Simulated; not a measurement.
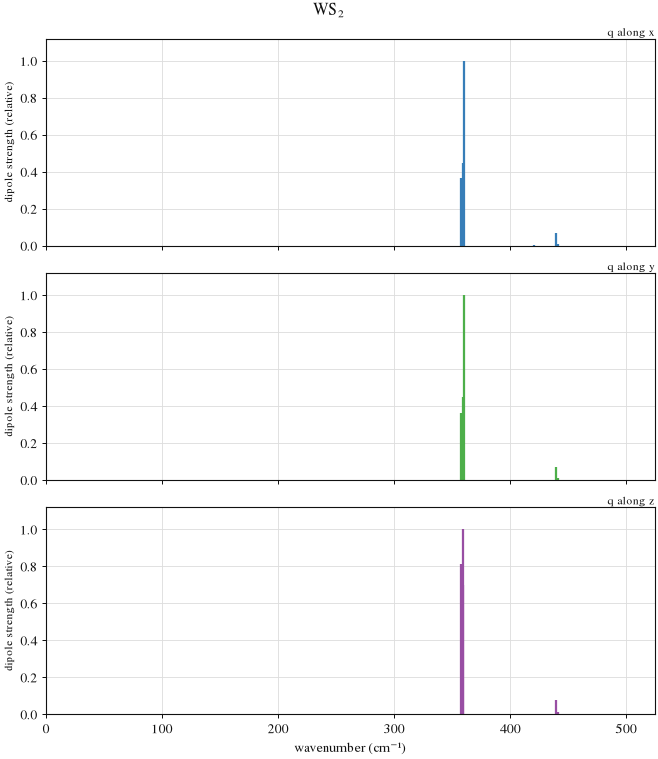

The picture above shows the polar optical modes, transverse and longitudinal, for each direction of approach to the zone centre for WS₂, space group P-6m2 (No. 187). Each panel is scaled to its strongest line.

Structure:
```cif
data_structure
_symmetry_space_group_name_H-M 'P 1'
_symmetry_Int_Tables_number 1
_cell_length_a 3.1264
_cell_length_b 3.1264
_cell_length_c 27.3420
_cell_angle_alpha 90.000
_cell_angle_beta 90.000
_cell_angle_gamma 120.000
_cell_volume 231.44
loop_
_atom_site_label
_atom_site_type_symbol
_atom_site_fract_x
_atom_site_fract_y
_atom_site_fract_z
_atom_site_occupancy
W1 W 0.66667 0.33333 0.65970 1
W2 W 0.33333 0.66667 0.88196 1
W3 W 0.33333 0.66667 0.43751 1
S1 S 0.66667 0.33333 0.93902 1
S2 S 0.66667 0.33333 0.49466 1
S3 S 0.33333 0.66667 0.71684 1
S4 S 0.66667 0.33333 0.82482 1
S5 S 0.66667 0.33333 0.38046 1
S6 S 0.33333 0.66667 0.60257 1
```

Calculation: optical phonons of an insulator on the approach to the zone centre along x, y and z with the field of polar modes, imaginary frequencies are negative; plane waves with PAW datasets. Level: LDA, no spin polarisation.

- wave cutoff: 420 eV
- k mesh: 12×12×1
- occupations: fixed
- pressure: 0 GPa

**Where do the polar lines stronger than 2 % of the strongest lie for each direction?**

Along x the polar lines lie at 358.1, 358.3, 359.4, 359.4, 360.2, 439.6 cm⁻¹; along y the polar lines lie at 358.1, 358.3, 359.4, 359.4, 360.2, 439.6 cm⁻¹; along z the polar lines lie at 358.1, 359.4, 359.4, 439.8 cm⁻¹.

Time and hardware: the LDA phonon run behind this needed 3.3 min of wall time on 4 threads of virtual AMD Turin (Zen 5), with a peak memory of 2.4 GiB. The command was `dft run input.yaml --threads 4 --pin off --max-ram 12288MiB --backend cpu --events-out ev --progress --plain --runs-dir out`. The host was shared, so the time is rough. The program was a development build.
